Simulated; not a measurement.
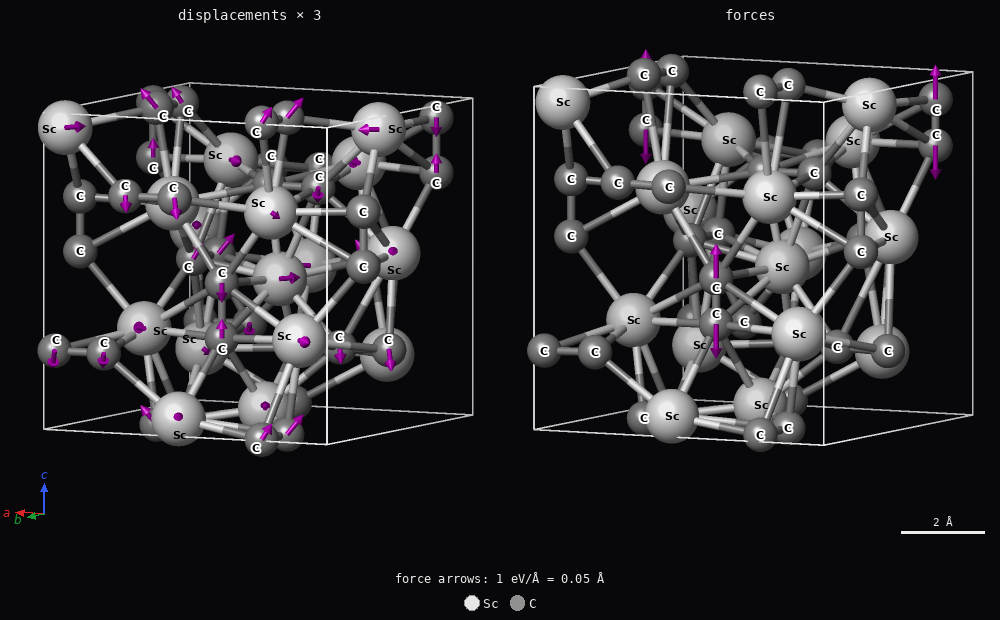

Left: solid Sc$_{2}$C$_{3}$ (set up in I-43d) in its unrelaxed database cell, with purple arrows for the displacements applied to it (without the part that the change of the cell carries along). Right: the displaced structure with the computed forces. Besides, the cell is strained by +8.3 % along c and +2.3 % across it (volume +13.3 %). Style: ball-and-stick. Shown: the conventional cell (2 times the calculation's cell), from a free direction. Lengths and directions refer to the drawn axes.

The calculation used DFT PBE, scalar-relativistic, plane waves, PAW. Set-up: plane-wave cutoff 420 eV; occupations gaussian; smearing width 0.1 eV; no spin polarisation. The k-mesh is chosen for each cell (8×8×8, 6×6×6).

> How do the forces relate to the distortion?

Atoms are displaced by up to 0.21 Å (root mean square over those that move 0.16 Å) relative to the cell. No relaxation follows. Energy change: +223 meV per atom. (The two runs use different k-meshes.) Pressure: −0.7 GPa before, −9.3 GPa after. The principal stresses (compression positive) are −5.6 GPa along c and −11.1 GPa across it. The largest forces, 17 eV/Å, act on 2 C atoms of the calculation's cell. The forces point partly back along the displacements (cosine −0.45). It is metallic before and after. Some distances before and after: C–Sc 2.344 → 2.328 to 2.754 Å, C–Sc 2.653 → 2.650 to 2.993 Å, C–Sc 2.428 → 2.213 to 2.687 Å, C–C 1.336 → 1.126 to 1.399 Å. The space group (tolerance 0.01 Å) goes from I-43d (No. 220) to I-4 (No. 82).

Of two timed runs behind this (PBE single point; inputs of 20 atoms), the shorter took 17 s of wall time and the longer 25 s, on 4 threads of Arm Neoverse V2. Launch command: `dft run input.yaml --threads 4 --pin off --max-ram 7168MiB --backend cpu --events-out ev --progress --plain --runs-dir out`. The hosts were shared, so the times are rough. The program was a development build.
